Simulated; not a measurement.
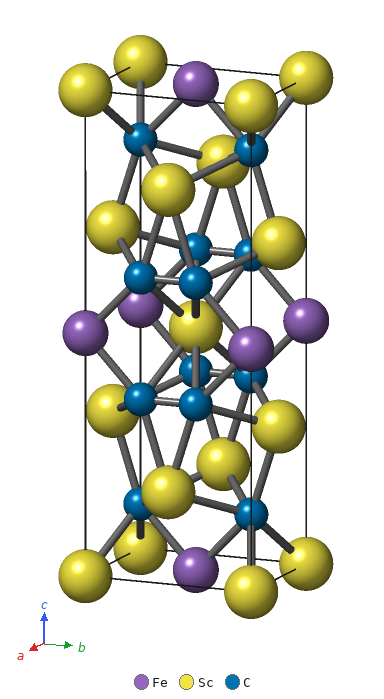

View slightly off an axis, drawn as a ball-and-stick model. The lines enclose the conventional unit cell; boundary atoms appear with their images.

Cell dimensions are a = 3.399 Å, b = 4.421 Å, c = 12.204 Å, α = 90.00°, β = 90.00°, γ = 90.00°.

Bonds shown: C–C up to 1.76 Å, C–Fe up to 2.68 Å, C–Sc up to 3.00 Å (cut-off distances).

The composition is Sc3FeC4.

State the lattice type.

Body-centred orthorhombic.

Identify the space group.

Immm (No. 71), with Fe on 2c, Sc on 2a, Sc on 4j and C on 8l.

How is the structure connected?

The bonds build a three-dimensional framework.

The picture shows a measured structure from the Crystallography Open Database, scaled to 102.7 % of the listed volume; the geometry isn't optimised. An electronic-structure calculation with the program was run on it.

At this level of theory the cell isn't at rest (stretched, at -11 GPa), so its distances can differ from those at equilibrium, the more so the softer the solid.

Time and hardware: the run behind this (8 atoms in its input) needed 99 s on one thread (processor not recorded). The program was a development build.
